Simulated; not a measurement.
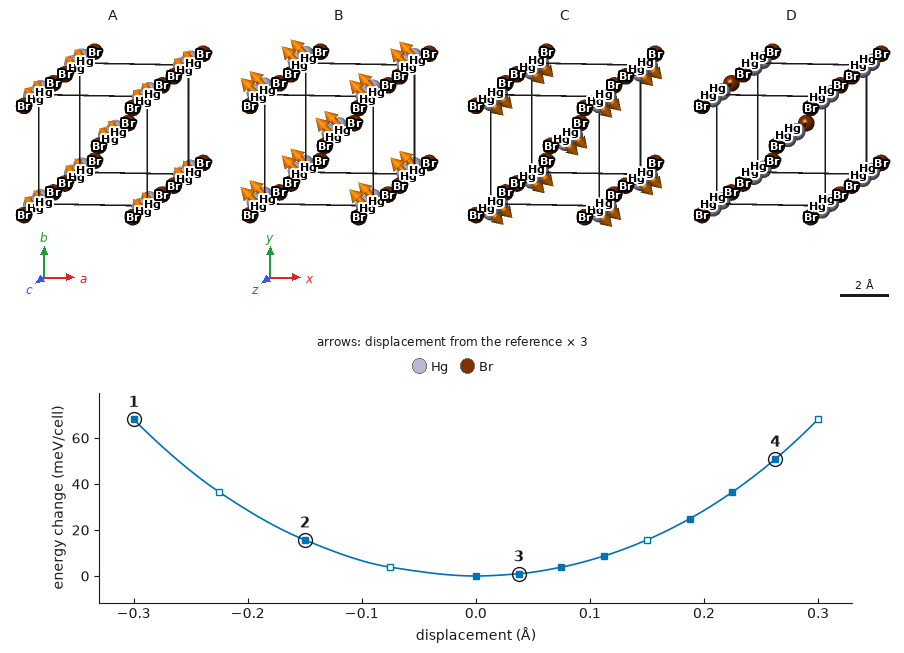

A scan of solid HgBr (I4/mmm): the whole Hg sublattice is shifted rigidly, along Cartesian [1 -1 0], all else fixed. The frames are shuffled; the numbered points of the plot belong to them. Hollow markers are points alike by symmetry, not computed again. A ball-and-stick model of the conventional cell (2 times the calculation's cell), seen along the c axis, with a slight tilt. Orange arrows: displacements from the reference. Lengths and directions refer to the drawn axes.

Theory: DFT r2SCAN, scalar-relativistic, plane waves, PAW. (plane-wave cutoff 500 eV; k-point mesh 8 × 8 × 8; occupations gaussian; smearing width 0.05 eV; no spin polarisation). Energies (free energies at the smearing named) are counted from the cell as listed in its source, which wasn't relaxed.

Match the frames to the points.

Answer. Point 1 is frame B (the displacement −0.30 Å, 68.1 meV/cell); 2 is frame A (the displacement −0.15 Å, 15.7 meV/cell); 3 is frame D (the displacement 0.0375 Å, 1.0 meV/cell); 4 is frame C (the displacement 0.2625 Å, 50.8 meV/cell). The lowest computed point lies at the displacement 0.00 Å (0.0 meV/cell). The curvature at zero is about 1.4 eV/Å² per cell. The well is symmetric. The distortion takes the space group from I4/mmm to Fmm2.

Time and hardware: 9 of the runs behind this (r2SCAN single point; inputs of 4 atoms) took 33 to 99 s of wall time each (median 72 s), on one thread of Arm Neoverse V1. Launch command: `dft run input.yaml --threads 1 --pin off --max-ram 2560MiB --backend cpu --events-out ev --progress --plain --runs-dir out`. The hosts were shared with other jobs. The program was a development build.
